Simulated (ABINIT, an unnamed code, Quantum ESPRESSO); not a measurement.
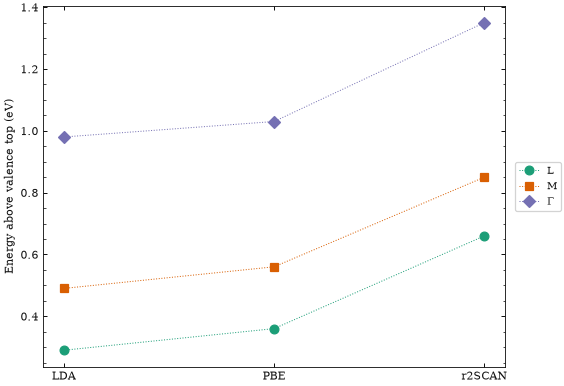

Lowest conduction level at each named k point, counted from the valence-band top at Γ, by several methods on one cell of CdI2-type ZrSe₂, space group P-3m1 (No. 164), 3 atoms in the cell; a = 3.798 Å, c = 6.192 Å (hexagonal axes). All runs are without spin-orbit coupling and carry no moments.

```csv
method,program,L (eV),M (eV),Γ (eV)
LDA,ABINIT,0.29,0.49,0.98
PBE,ABINIT,0.36,0.56,1.03
r2SCAN,Quantum ESPRESSO,0.66,0.85,1.35
```

Question: Estimate the HSE06 values. It was run as: HSE06, unnamed-code PAW, 6×6×4 k mesh, 420 eV cutoff, Fermi-Dirac smearing of 0.05 eV (unnamed code).

Answer: Exact exchange opens the gap over the semilocal values shown, the highest of which is 0.66 eV (r2SCAN) at L. HSE06 gives 1.04 eV at L, 1.23 eV at M and 1.80 eV at Γ, which is +0.68 eV from PBE at L.

Question: How do the methods rank at L?

Answer: From low to high: LDA 0.29, PBE 0.36, r2SCAN 0.66, HSE06 1.04 eV. Too close to rank are LDA against PBE (different potentials and cutoffs).

Question: Do the methods agree on which of these conduction levels is lowest?

Answer: Yes: all put it at L.

Settings. LDA: JTH PAW LDA v2.0, 6×6×4 k mesh, 463 eV cutoff, Fermi-Dirac smearing of 0.05 eV (ABINIT). PBE: PseudoDojo NC SR PBE v0.4.1 standard, 6×6×4 k mesh, 1088 eV cutoff, Fermi-Dirac smearing of 0.05 eV (ABINIT 10.8.3 (patched build)). r2SCAN: SG15 PBE 1.2, 6×6×4 k mesh, 952 eV cutoff, Fermi-Dirac smearing of 0.05 eV (Quantum ESPRESSO).

These are four of the 11 methods that were run on this cell. The runs come from different programs, which adds differences of its own. Spin-orbit coupling is left out, which matters for Se. LDA, GGA and most meta-GGA functionals understate gaps. r2SCAN: the potentials were made for another functional. HSE06: the k mesh is thin for exact exchange. HSE06: the PAW data sets were made with another functional.

Wall-clock times with 3 atoms in the input: HSE06 band structure in the unnamed code, 90 s on one NVIDIA H100 GPU, with 2 threads. The hosts were shared with other jobs. The unnamed code was a development build. The version of Quantum ESPRESSO was 7.5.
